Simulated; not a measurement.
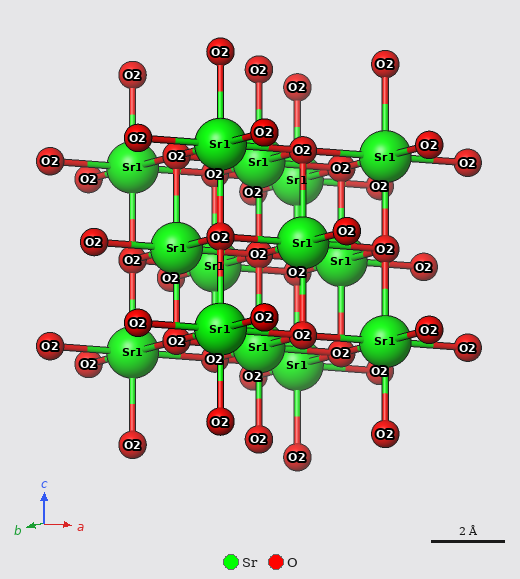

This is a symmetric starting cell of SrO. The picture is a ball-and-stick view of the conventional cell (4 times the calculation's cell), seen from a free direction. Lengths and directions refer to the drawn axes.

All numbers below come from DFT PBE, scalar-relativistic, plane waves, PAW. Set-up: plane-wave cutoff 420 eV; k-point mesh 8 × 8 × 8; occupations gaussian; smearing width 0.02 eV; no spin polarisation.

The variant: All lengths are scaled by +2.8 % (volume +8.6 %), the atoms keeping their fractional coordinates. No relaxation follows. The starting cell wasn't computed here and needn't be at equilibrium, so the pressure needn't be due to the change alone.

**What is the effect?**

The pressure is −3.8 GPa (not all of it need come from the change, since the unchanged cell can be under pressure at this level too). All forces vanish by symmetry. Among the bonded contacts that change: O–Sr 2.570 → 2.641 Å. The space group stays Fm-3m (No. 225).

Drawn alike, the variant:

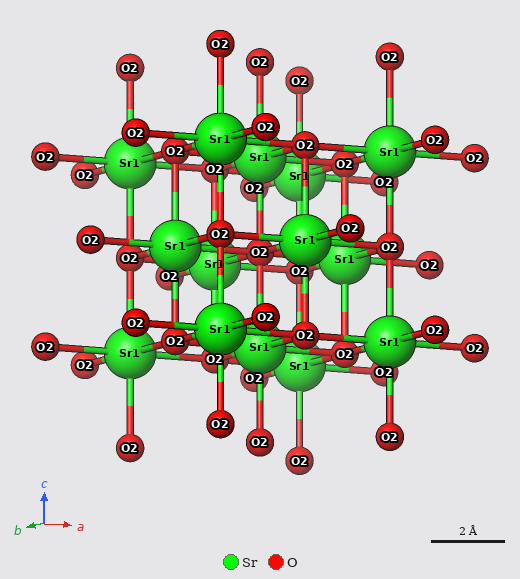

Cost: the PBE single point behind this (2 atoms in its input) took 1.9 s on one thread (processor not recorded). Command: `dft run input.yaml --threads 1 --pin off --max-ram 1331MiB --backend cpu --events-out ev --progress --plain --runs-dir out`. The program was a development build.
